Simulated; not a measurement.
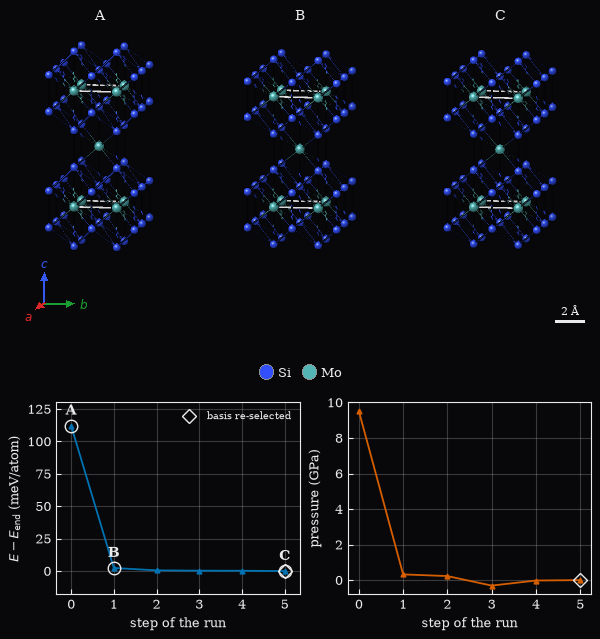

Frames of a relaxation of crystalline Si₂Mo (a generated structure, set up in I4/mmm) (coarse preliminary run), marked on the history of the run. A ball-and-stick model of the conventional cell (2 times the calculation's cell), seen slightly off an axis. Lengths and directions refer to the drawn axes.

Case: Al → Si, Ru → Mo on all its sites, cell and atoms relaxed.

All numbers below come from DFT PBEsol, scalar-relativistic, plane waves, PAW. Set-up: plane-wave cutoff 420 eV; k-point mesh 10 × 10 × 10; occupations gaussian; smearing width 0.1 eV; no spin polarisation; cell and atoms relaxed; force threshold 0.05 eV/Å; at most 60 steps.

What happens along the run?

Answer. The largest moves relative to the cell, 0.044 Å, are those of Si atoms. Mo stays in place. The volume changes by +3.3 %, with a = b 3.056 → 3.191 Å (+4.4 %), c 8.248 → 7.819 Å (−5.2 %). Some distances before and after: Mo–Si 2.812 → 2.621 Å, Mo–Mo 3.056 → 3.191 Å, Mo–Si 2.528 → 2.598 Å, Si–Si 2.624 → 2.577 Å. The space group stays I4/mmm (No. 139). The energy falls by 112 meV per atom in 4 accepted moves (5 points after the start). Largest force component: 0.76 eV/Å at the start, 0.0016 eV/Å at the end. Pressure: 9.51 GPa at the start and 0.00 GPa at the end. At 1 point the geometry stayed and the basis and grid were re-selected for the new cell (energy shift of 0.2 meV per atom at most each time). The run took 19 s on 1 thread of Arm Neoverse V2 (shared host), peak memory 0.35 GiB. Energy changes below include the shifts from bases selected anew. From step 0 to 1: Si atoms move most (0.03 Å), volume +3.3 %, energy −110 meV per atom. From step 1 to 5: Si atoms move most (0.02 Å), energy −2.4 meV per atom.

```csv
step,"E − E(0), meV/atom","largest force component, eV/Å","pressure, GPa","volume, Å³/atom",note
0,0.00,0.7555,9.51,12.842,
1,-109.78,0.3130,0.32,13.264,
2,-111.60,0.1215,0.23,13.263,
3,-111.85,0.0393,-0.31,13.282,
4,-111.91,0.0013,-0.02,13.268,
5,-112.15,0.0016,0.00,13.268,"same geometry, new basis"
```
